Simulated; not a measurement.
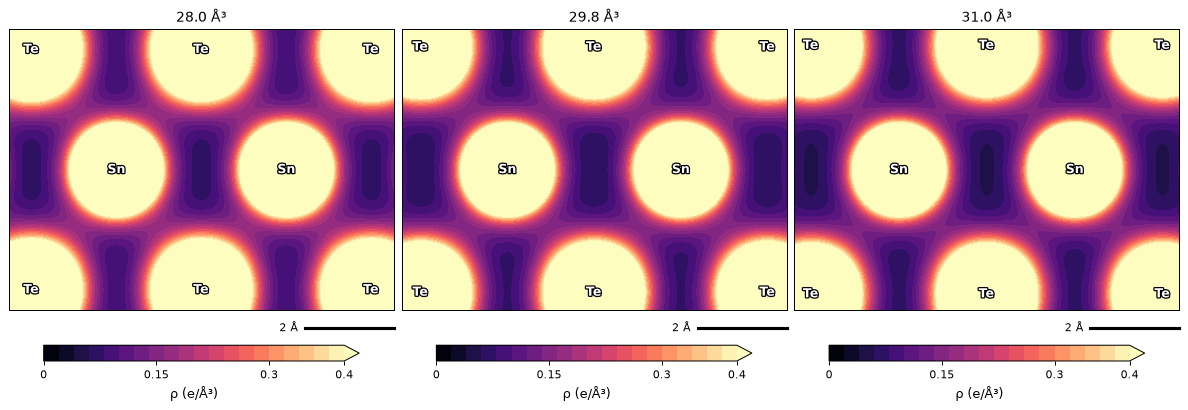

SnTe. The valence electron density of cells scaled evenly to different volumes (given per atom above each panel), on the (011) plane of each (indices in the axes of the cell below), at one length scale and on one colour scale.

A structure from a database of computed crystals, not necessarily the ambient phase.

These are results of Kohn-Sham DFT of a periodic cell, PBE, built-in PAW, not measurements.

Core electrons are frozen (PAW), and the valence fields are smoothed inside the atomic spheres.

The largest cell:

```yaml
crystal:
  lattice:
    - [3.98128, 0.00000, 0.00000]
    - [0.00000, 3.98128, 0.00000]
    - [0.00000, 0.00000, 3.98128]
  atoms:
    - { symbol: Te, position: [0.50000, 0.50000, 0.50000] }
    - { symbol: Sn, position: [0.00000, 0.00000, 0.00000] }
```

| volume (Å³/atom) | Sn–Te contact in the plane (Å) | ρ at its midpoint (e/Å³) | pressure (GPa) | 
| --- | --- | --- | --- |
| 27.98 | 3.313 | 0.174 | 1.4 | 
| 29.17 | 3.359 | ? | ? | 
| 29.77 | 3.382 | 0.156 | −1.0 | 
| 30.96 | 3.426 | 0.146 | −2.1 | 
| 31.55 | 3.448 | 0.141 | −2.6 | 

Question: What values belong in the row with question marks?

Answer: Over the known rows ln ρ falls by 1.55 per Å of Sn–Te distance (a least-squares line), which gives 0.162 e/Å³ at 3.359 Å; the calculation gives 0.161 e/Å³. For the pressure, a straight line in volume between the neighbouring rows gives −0.2 GPa; the calculation gives −0.4.

Time and hardware: 5 timed runs behind this (PBE single point; inputs of 2 atoms) needed 1.8 to 2 s of wall time each (median 1.9 s), on 2 threads of Arm Neoverse N1. Launch command: `dft run input.yaml --threads 2 --pin off --max-ram 5120MiB --backend cpu --events-out ev --progress --plain --runs-dir out`. The hosts were shared, so the times are rough. The program was a development build.
